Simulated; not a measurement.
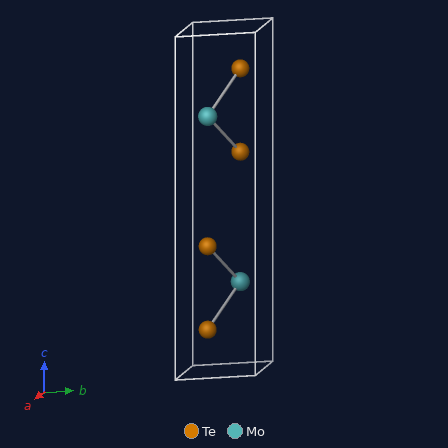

System: Te₂Mo, space group P6_3/mmc (No. 194). The picture shows the cell.

The given structure:
```
CELL_PARAMETERS angstrom
3.56355 0.00000 0.00000
-1.78177 3.08612 0.00000
0.00000 0.00000 14.72622
ATOMIC_POSITIONS crystal
Te 0.33333 0.66667 0.62848
Te 0.66667 0.33333 0.12848
Te 0.33333 0.66667 0.87152
Te 0.66667 0.33333 0.37152
Mo 0.33333 0.66667 0.25000
Mo 0.66667 0.33333 0.75000
```

Displacement pattern for amplitude 1 (x, y, z for each atom, in the order of the cell):
| atom | x | y | z |
| --- | --- | --- | --- |
| Te1 | 0.71 | 0.71 | 0.00 |
| Te2 | −0.71 | −0.71 | 0.00 |
| Te3 | 0.71 | 0.71 | 0.00 |
| Te4 | −0.71 | −0.71 | 0.00 |
| Mo5 | −0.71 | −0.71 | 0.00 |
| Mo6 | 0.71 | 0.71 | 0.00 |

Method: a normal mode of the cell frozen into a crystal at growing amplitude, by plane-wave density functional theory with PAW datasets, free energies less that of the undisturbed cell, pressure positive in compression; scalar-relativistic. Level: r2SCAN, no spin polarisation.

- wave cutoff: 500 eV
- k mesh: 12×12×2
- occupations: Gaussian
- smearing width: 0.05 eV
- k shift: (0, 0, 0) (mesh steps)
- start: relaxed

Describe the result: the energy change, force along the mode, pressure and gap on the k mesh against mode amplitude. The mode amplitude takes the values −0.4, −0.3, −0.2, 0.0, 0.1, 0.3, 0.4 Å.

The energy rises on both sides of the starting structure, which is therefore the lowest of these points. The energy change is 62.1 meV/cell at mode amplitude −0.4 Å and 39.3 meV/cell at 0.4 Å; the lowest computed point is at mode amplitude 0.0 Å (0.0 meV/cell), and no other minimum shows. The force along the mode falls from 0.2946 eV/Å at mode amplitude −0.4 Å to −0.1394 eV/Å at 0.4 Å, and changes sign near 0.0 Å. The pressure goes from 0.259 GPa at mode amplitude −0.4 Å to 0.179 GPa at 0.4 Å, not monotonically, with a low of 0.012 GPa at 0.0 Å.

| mode amplitude, largest move (Å) | energy change (meV/cell) | force along the mode (eV/Å) | pressure (GPa) | gap on the k mesh (eV) |
| --- | --- | --- | --- | --- |
| −0.4 | 62.1 | 0.2946 | 0.259 | 1.040 |
| −0.3 | 35.5 | 0.2352 | 0.154 | 1.047 |
| −0.2 | 15.6 | 0.1593 | 0.075 | 1.052 |
| 0.0 | 0.0 | 0.0000 | 0.012 | 1.058 |
| 0.1 | 3.4 | −0.0652 | 0.026 | 1.056 |
| 0.3 | 25.2 | −0.1378 | 0.118 | 1.047 |
| 0.4 | 39.3 | −0.1394 | 0.179 | 1.042 |

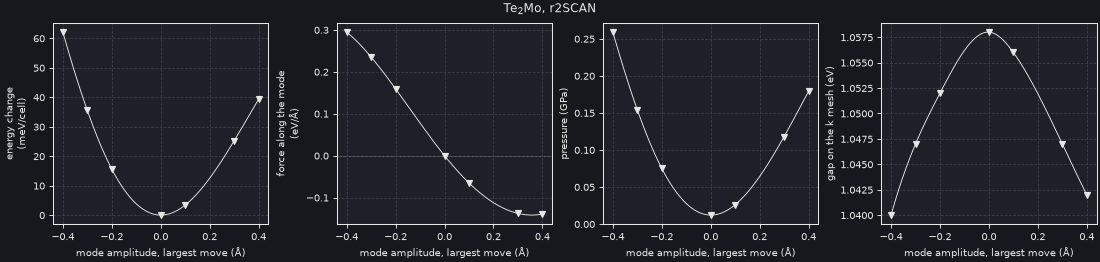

Run times: 7 of the runs behind this (r2SCAN single point; inputs of 6 atoms) took 40 s to 2.2 min of wall time each (median 1.7 min), on 2 threads of Intel Xeon at 2.5 GHz (Skylake/Cascade Lake). Launch command: `dft run input.yaml --threads 2 --pin off --max-ram 5120MiB --backend cpu --events-out ev --progress --plain --runs-dir out`. The hosts were shared with other jobs. The program was a development build.
